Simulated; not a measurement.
CuW15S32 (cell charge +1, with a compensating background) (cell with a defect)

```
Cu W S
1.0
     6.31943  -10.94558    0.00000
     6.31943   10.94558    0.00000
     0.00000    0.00000   16.93947
Cu W S
1 15 32
Cartesian
  4.7396 -6.3850 0.0000
  3.1883 -3.6204 0.0000
  1.5730 -0.9161 0.0000
  6.3581 -9.1107 0.0000
  6.2909 -3.6204 0.0000
  4.7396 -0.8986 0.0000
  3.1715 1.8174 0.0000
  7.9094 -6.4237 0.0000
  7.9061 -0.9161 0.0000
  6.3077 1.8174 0.0000
  4.7396 4.5685 0.0000
  9.4720 -3.6526 0.0000
  9.4405 1.8349 0.0000
  7.8892 4.5218 0.0000
  6.3266 7.2929 0.0000
  11.0590 -0.9039 0.0000
  6.3967 -7.3416 15.3365
  4.7396 -4.4715 15.3365
  3.1540 -1.8016 15.3622
  1.5965 0.8960 15.3622
  7.8766 -4.5738 15.3749
  6.3251 -1.8016 15.3622
  4.7396 0.9122 15.3534
  3.1821 3.6423 15.3622
  9.4840 -1.8271 15.3595
  7.8826 0.8960 15.3622
  6.2971 3.6423 15.3622
  4.7396 6.3905 15.3595
  11.0590 0.9383 15.3749
  9.4019 3.6039 15.3365
  7.9220 6.3718 15.3749
  6.3146 9.1184 15.3595
  6.3967 -7.3416 1.6030
  4.7396 -4.4715 1.6030
  3.1540 -1.8016 1.5772
  1.5965 0.8960 1.5772
  7.8766 -4.5738 1.5645
  6.3251 -1.8016 1.5772
  4.7396 0.9122 1.5860
  3.1821 3.6423 1.5772
  9.4840 -1.8271 1.5799
  7.8826 0.8960 1.5772
  6.2971 3.6423 1.5772
  4.7396 6.3905 1.5799
  11.0590 0.9383 1.5645
  9.4019 3.6039 1.6030
  7.9220 6.3718 1.5645
  6.3146 9.1184 1.5799
```

The program warned that a starting moment wasn't kept; spin-polarised, but the moments vanished.

Computed with an electronic-structure code, DFT PBE+D3(BJ), scalar-relativistic, plane waves, PAW.

Predict the valence pseudo-density and electron localisation function between the atoms.

W–S (2.41 Å): ρ is about 0.63 e/Å³ halfway; the ELF peaks at about 0.85 in the valence shell of S, 0.8 Å from its nucleus, and is about 0.50 at the midpoint.
Cu–S (2.50 Å): ρ at the midpoint is about 0.36 e/Å³; the ELF peaks at about 0.85 in the valence shell of S, 0.8 Å from its nucleus, and is about 0.35 at the midpoint.

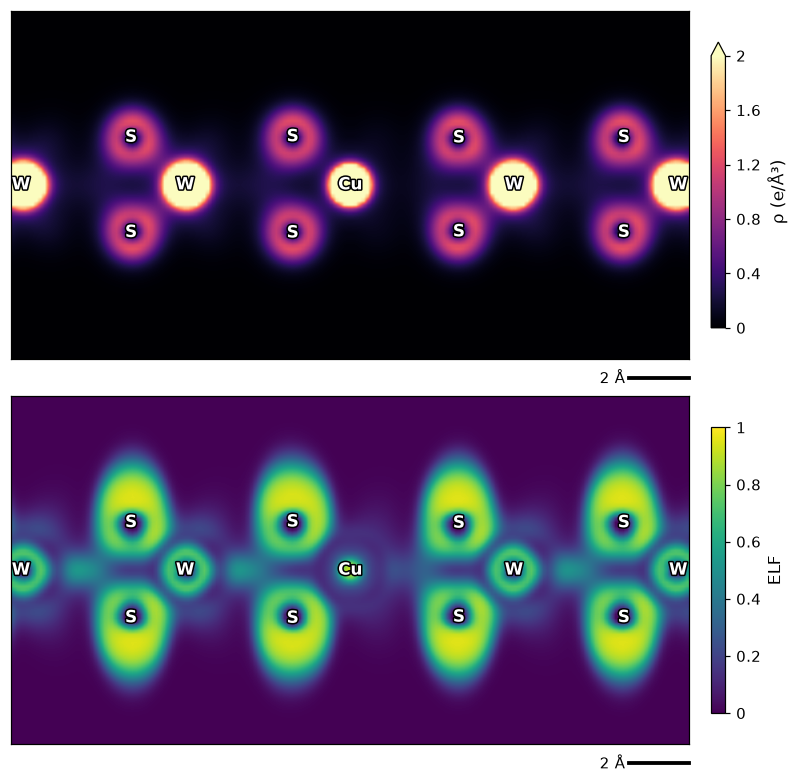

Computed valence pseudo-density and electron localisation function on the (110) plane of the calculation cell, a cut from vacuum to vacuum, in this order. 

In a PAW calculation such maps are meaningful between the atoms, not at the nuclei.

The PBE+D3(BJ) relaxation behind this (48 atoms in its input) took 4 min on 4 threads of Intel Xeon 6975P-C (Granite Rapids), with a peak memory of 8.2 GiB. The command was `dft run input.yaml --threads 4 --pin off --max-ram 10240MiB --backend cpu --events-out ev --progress --plain --runs-dir out`. The host was shared with other jobs. The program was a development build.
